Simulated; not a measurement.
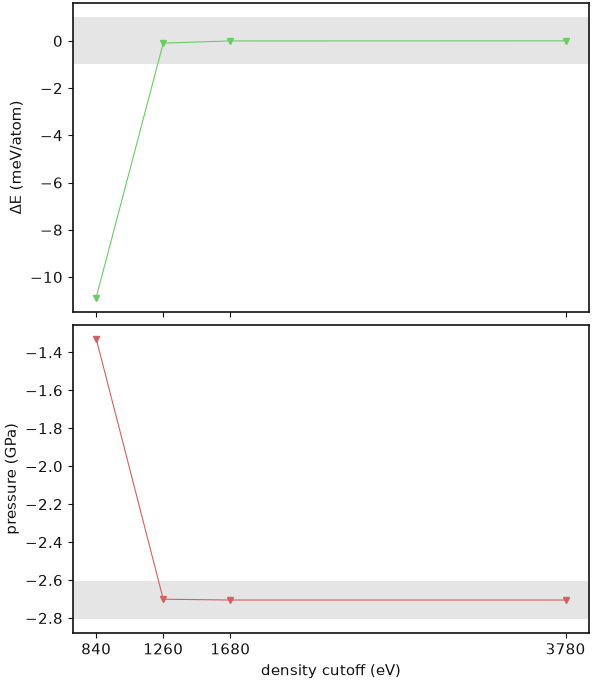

Scan of the density cutoff.
- system: CuO (Cc, 4 atoms in the cell)
- method: DFT PBEsol, scalar-relativistic, plane waves, PAW; cutoff 420 eV, 16×16×8 k-mesh, Gaussian smearing of 0.1 eV
ΔE is the free energy less its value at the largest setting, 3780 eV.
Dashed lines or grey bands mark the tolerance: 1 meV/atom and 0.1 GPa.
The atoms sit off their equilibrium sites.

> From which setting is the free energy converged to 1 meV/atom?

The free energy is within 1 meV/atom of the largest setting's value from 1260 eV on. It is off by −11 meV/atom at 840 eV.

> How does the pressure behave (tolerance 0.1 GPa)?

The pressure is within 0.1 GPa of the largest setting's value from 1260 eV on. It is −1.33 GPa at 840 eV and −2.71 GPa at 3780 eV.

Timing: 4 timed runs behind this (PBEsol single point; inputs of 4 atoms) needed 42 to 88 s of wall time each, on one thread of Intel Xeon Platinum 8488C (Sapphire Rapids) or Intel Xeon at 2.7 GHz. The hosts were shared with other jobs. The program was a development build.
